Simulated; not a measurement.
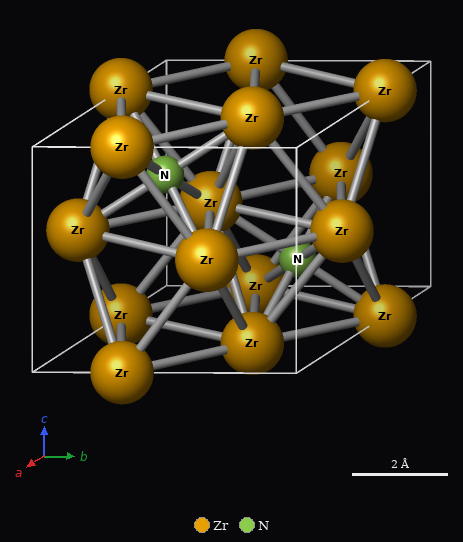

The input geometry (ball-and-stick view of the cell of the calculation, seen at an oblique angle). An atom can appear more than once, as a periodic image.

Single-point calculation, with input and output: Zr3N

Zr3N (P6₃22, 8 atoms in the cell), computed with DFT PBEsol, scalar-relativistic, plane waves, PAW, no spin polarisation.

The structure was made by swapping elements on the sites of another compound; it need not be a known phase. It belongs to a series of runs on one base structure; here: O -> N on all its sites. Figures and captions count atoms from 1; the log counts them from 0 in places.

**What the program printed**
```
Engine: dft, x86_64-unknown-linux-gnu
Pseudopotentials: kind: paw
Pseudopotential: Zr, paw, valence charge 12, recommended cutoff 420 eV (normal), Zr.paw
Pseudopotential: N, paw, valence charge 5, recommended cutoff 420 eV (normal), N.paw
Functional definition: PBEsol
  exchange = pbesol_x
  correlation = pbesol_c
Crystal: 8 atoms, lattice volume = 141.641 Å³
Basis set: ecut = 420 eV, 2777 PW (Γ), exchange–correlation on 80×80×72 points (8 copies of the dense FFT grid, shifted against one another)
Bands: 50, of which v1, the nominal top of the filled ones, is band 41 counted from 1 (40 counted from 0)
Symmetry: 12 space group operations
Space group: P6322 (ITA 182), of the structure as read, at distance tolerance 5.2e-5 Å
k-points: 21 of 144 (time reversal used)
Non-local potential: Zr, projectors of the file, l = 0: 3, l = 1: 2, l = 2: 2, l = 3: 2
Non-local potential: N, projectors of the file, l = 0: 2, l = 1: 2, l = 2: 1
PAW form: soft (Blöchl's): semilocal exchange-correlation on the pseudo side does not see the compensation charge
PAW frozen core: Zr, regenerated for the run's functional, and the local potential with it (the file was generated under x = pbe(κ = 0.804, μ = 0.2195149727645171), c = pbe(β = 0.06672455060314922))
PAW frozen core: N, regenerated for the run's functional, and the local potential with it (the file was generated under x = pbe(κ = 0.804, μ = 0.2195149727645171), c = pbe(β = 0.06672455060314922))
PAW one-centre angular grid: Zr, 590 points (default); XC on 64 Gauss nodes
PAW one-centre angular grid: N, 110 points (default); XC on 64 Gauss nodes
Initial density: superposition of atomic densities (neutral atoms: chi_scale 0, normalization atom), corrected by the library's trained network
Initial wavefunctions: pseudopotential atomic-orbital guess
Functional: x = pbesol(κ = 0.804, μ = 0.12345679012345678), c = pbesol(β = 0.046)
SCF iter   1: F=—  HF=-25536.906304 eV  |F-HF|=—  |Δ(HF+E_count)|=         —  Δρ=6.35e-3  dr2=6.64e-2  ethr=1.77e-3  ⟨swp⟩=5.8  Hψ=4158  notcnv=0
preconditioner: auto → Kerker (q_TF=auto, 2.491 Å⁻¹)  [metal: Δε(μ)=0.008 eV  Ē_g=5.528 eV  σ=0.100 eV  W_gap=0.05  n_scr=28 (ndim 8)  ℏωp=18.2 eV  f_vac=0.000  D(μ)=5.32/eV (n_scr^D=46)]
SCF iter   2: F=—  HF=-25536.894534 eV  |F-HF|=—  |Δ(HF+E_count)|=   1.18e-2  Δρ=3.64e-3  dr2=1.45e-2  ethr=8.10e-5  ⟨swp⟩=2.0  Hψ=1429  notcnv=0
SCF iter   3: F=—  HF=-25536.892212 eV  |F-HF|=—  |Δ(HF+E_count)|=   2.32e-3  Δρ=1.27e-3  dr2=3.38e-3  ethr=1.77e-5  ⟨swp⟩=2.4  Hψ=1689  notcnv=0
SCF iter   4: F=—  HF=-25536.891686 eV  |F-HF|=—  |Δ(HF+E_count)|=   5.26e-4  Δρ=2.79e-4  dr2=1.34e-4  ethr=4.12e-6  ⟨swp⟩=2.0  Hψ=1313  notcnv=0
SCF iter   5: F=—  HF=-25536.891660 eV  |F-HF|=—  |Δ(HF+E_count)|=   2.61e-5  Δρ=4.07e-5  dr2=2.87e-6  ethr=1.64e-7  ⟨swp⟩=3.0  Hψ=1820  notcnv=0
SCF iter   6: F=—  HF=-25536.891681 eV  |F-HF|=—  |Δ(HF+E_count)|=   2.12e-5  Δρ=1.01e-5  dr2=2.02e-7  ethr=3.50e-9  ⟨swp⟩=2.0  Hψ=1305  notcnv=0
SCF iter   7: F=-25536.891681 eV  HF=-25536.891681 eV  |F-HF|=2.21e-9  |Δ(HF+E_count)|=   4.44e-8  Δρ=2.25e-6  dr2=7.70e-9  ethr=1.22e-10  ⟨swp⟩=8.8  Hψ=3628  notcnv=0
SCF 1 converged in 7 iterations: F = -25536.891681 eV  dr2 = 7.70e-9
  greatest PAW one-centre occupation: 0.997 electrons in one spin orbital (limit 2), on the Zr atom at site 5 (counted from 0), in its partial waves of l = 0
SCF converged after 7 iterations
Free energy (F): -25536.891681 eV
Harris-Foulkes:  -25536.891681 eV  (|F-HF|=2.21e-9)
Internal energy: -25536.864682 eV  (E = F + TS)
E sigma→0 (E₀):  -25536.878182 eV
Entropy (-TS):   -0.026999 eV (-3.375 meV/atom)
Fermi energy:    14.538764 eV
--- Per-component energies (eV) ---
  E_band       = -471.865704
  E_kinetic    = 2265.165263
  E_local      = -4007.512801  (includes V_loc(G=0)·N_el)
  E_nonlocal   = 577.047406
  E_hartree    = 1259.500978
  E_xc         = -1085.830890
  E_vxc        = -1299.414290  (∫ρ·V_xc dr)
  E_paw        = -17644.152427  (= ΣΔE_a)
  E_vpaw       = -526.150788  (= ΣTr[D̂ρ^β])
  E_aug_tail   = 0.000318  (compensation charges beyond the density's cutoff)
  E_ewald      = -6902.133051
  E_core_change = 1.050520  (= ΣΔE_core)
  E_smearing   = -0.026999  (= −TS)
  E_closure    = 0.000000  (closes the sum)
  Σ components = -25536.891681   (vs F -25536.891681, Δ=0.00e0)
--- Forces (eV/Å), atoms counted from 1 ---
  atom   1  Zr     0.36388733    -0.63027135    -0.00000000
  atom   2  Zr    -0.36388733     0.63027135    -0.00000000
  atom   3  Zr    -0.36388733    -0.63027135    -0.00000000
  atom   4  Zr    -0.72777466    -0.00000000    -0.00000000
  atom   5  Zr     0.36388733     0.63027135    -0.00000000
  atom   6  Zr     0.72777466     0.00000000    -0.00000000
  atom   7  N     -0.00000000     0.00000000     0.00000000
  atom   8  N      0.00000000     0.00000000     0.00000000
  max |Σ_I F_I| component: 6.13e-17 eV/Å
--- Stress (GPa, compression-positive) ---
       -1.962456       0.000000       0.000000
        0.000000      -1.962456       0.000000
       -0.000000       0.000000      -0.371220
  P = ⅓ Tr σ = -1.4320 GPa (-14.320 kbar)
--- Band table (eV; the first three rows and the last of 21) ---
  k-point 0: bands = ["-33.9019", "-33.7471", "-33.7321", "-33.7321", "-33.7190", "-33.7190", "-12.6779", "-12.2944", "-12.1915", "-12.0569", "-12.0569", "-12.0437", "-12.0437", "-11.9652", "-11.9083", "-11.9083", "-11.8399", "-11.8181", "-11.8181", "-11.6113", "-11.6113", "-11.4853", "-11.4853", "-11.4633", "-0.2123", "0.9874", "9.1591", "10.0119", "10.0119", "10.2600", "10.2600", "10.2662", "10.7990", "13.0247", "13.3165", "13.4491", "13.4491", "13.9608", "13.9608", "13.9870", "14.9826", "15.4302", "15.4302", "15.5711", "16.0363", "16.0363", "16.1125", "16.1125", "16.7150", "16.7150"]
  k-point 1: bands = ["-33.8796", "-33.7701", "-33.7312", "-33.7290", "-33.7219", "-33.7198", "-12.5474", "-12.2366", "-12.2215", "-12.2180", "-12.1571", "-12.1534", "-12.1455", "-12.0293", "-11.8885", "-11.7573", "-11.7197", "-11.7095", "-11.6819", "-11.6264", "-11.5928", "-11.5925", "-11.5046", "-11.5027", "-0.0166", "0.8313", "9.2915", "9.3587", "9.4775", "10.0269", "10.6510", "10.9174", "11.3547", "13.1191", "13.3366", "13.4977", "13.7249", "13.9523", "13.9940", "14.3409", "14.7246", "15.1147", "15.1152", "15.1802", "15.2765", "15.5131", "16.3572", "17.0919", "17.2663", "17.3179"]
  k-point 2: bands = ["-33.8252", "-33.8252", "-33.7270", "-33.7270", "-33.7239", "-33.7239", "-12.3157", "-12.3157", "-12.2730", "-12.2730", "-12.2253", "-12.2253", "-12.0259", "-12.0259", "-11.9514", "-11.9514", "-11.6412", "-11.6412", "-11.6166", "-11.6166", "-11.5487", "-11.5487", "-11.5469", "-11.5469", "0.4270", "0.4270", "9.1194", "9.1194", "9.6311", "9.6311", "10.9896", "10.9896", "12.5580", "12.5580", "13.5272", "13.5272", "13.7190", "13.7190", "14.5707", "14.5707", "14.8741", "14.8741", "14.8780", "14.8780", "14.9212", "14.9212", "16.7588", "16.7588", "16.9507", "16.9507"]
  k-point 20: bands = ["-33.7649", "-33.7649", "-33.7613", "-33.7613", "-33.7505", "-33.7505", "-12.4553", "-12.4553", "-12.2347", "-12.2347", "-12.2305", "-12.2305", "-11.7926", "-11.7926", "-11.7215", "-11.7215", "-11.7081", "-11.7081", "-11.6733", "-11.6733", "-11.6631", "-11.6631", "-11.6617", "-11.6617", "0.4012", "0.4012", "9.8325", "9.8325", "9.8389", "9.8389", "10.2480", "10.2480", "12.4823", "12.4823", "12.9912", "12.9912", "13.8066", "13.8066", "13.8507", "13.8507", "14.2780", "14.2780", "15.3333", "15.3333", "15.9863", "15.9863", "16.8464", "16.8464", "17.2677", "17.2677"]
```

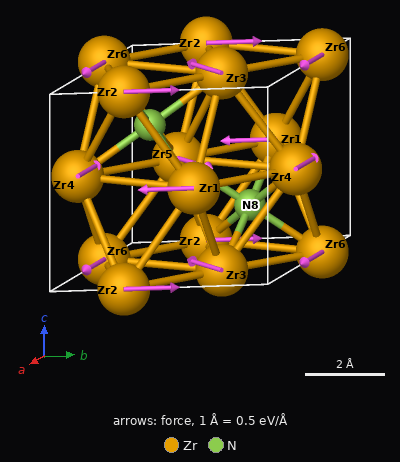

Forces on the atoms as pink arrows (ball-and-stick view of the cell of the calculation, seen slightly off an axis; atoms are numbered from 1 in the order of the input). The largest act on all 6 Zr atoms (0.73 eV/Å). The geometry is not a stationary point of this energy.

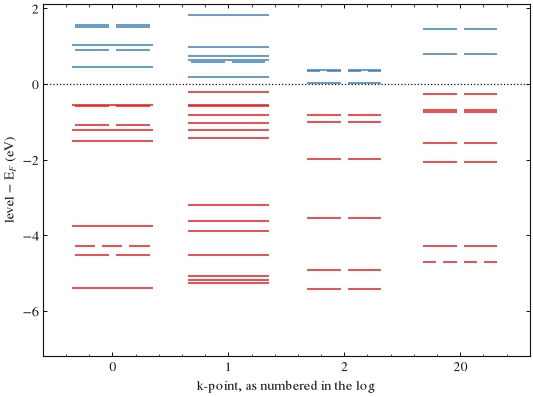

Kohn–Sham levels near the Fermi level (dotted) at the few k-points that the log prints; levels within 0.02 eV of each other stand side by side. The system is metallic on the full mesh.

The run was set up as follows.

**Input**
```yaml
crystal:
  lattice:
    - [5.6159017043, 0.0, 0.0]
    - [-2.8079508522, 4.8635135411, 0.0]
    - [0.0, 0.0, 5.1858321202]
  atoms:
    - { symbol: Zr, position: [0.0, 0.6605667269, 0.5] }
    - { symbol: Zr, position: [0.0, 0.3394332731, 0.0] }
    - { symbol: Zr, position: [0.6605667269, 0.6605667269, 0.0] }
    - { symbol: Zr, position: [0.6605667269, 0.0, 0.5] }
    - { symbol: Zr, position: [0.3394332731, 0.3394332731, 0.5] }
    - { symbol: Zr, position: [0.3394332731, 0.0, 0.0] }
    - { symbol: "N", position: [0.6666666667, 0.3333333333, 0.75] }
    - { symbol: "N", position: [0.3333333333, 0.6666666667, 0.25] }
basis:
  ecutwfc: 420
kpoints:
  mp_grid: { grid: [6, 6, 4] }
hamiltonian:
  xc: pbesol
scf:
  occupations: { method: gaussian, width: 0.1 }
output:
  forces: true
  stress: true
  eigenvalues: true
```

Launched with:
```bash
dft run input.yaml --threads 2 --pin off --max-ram 5120MiB --backend cpu --events-out ev --progress --plain --runs-dir out
```

**Summary**

- outcome: converged
- space group (tolerance 0.01 Å): P6₃22 (182)
- electrons treated: 82
- free energy: −25536.8917 eV
- Fermi energy: 14.539 eV
- gap on the k-point mesh: none (metallic)
- pressure: −1.43 GPa
- largest force (length of the vector): 0.728 eV/Å
- hardware: 2 threads of Intel Xeon @ 2.50GHz (Skylake/Cascade Lake), 192 GiB of memory available, shared host
- wall time: 9.6 s (CPU time 18 s)
- peak memory: 0.49 GiB
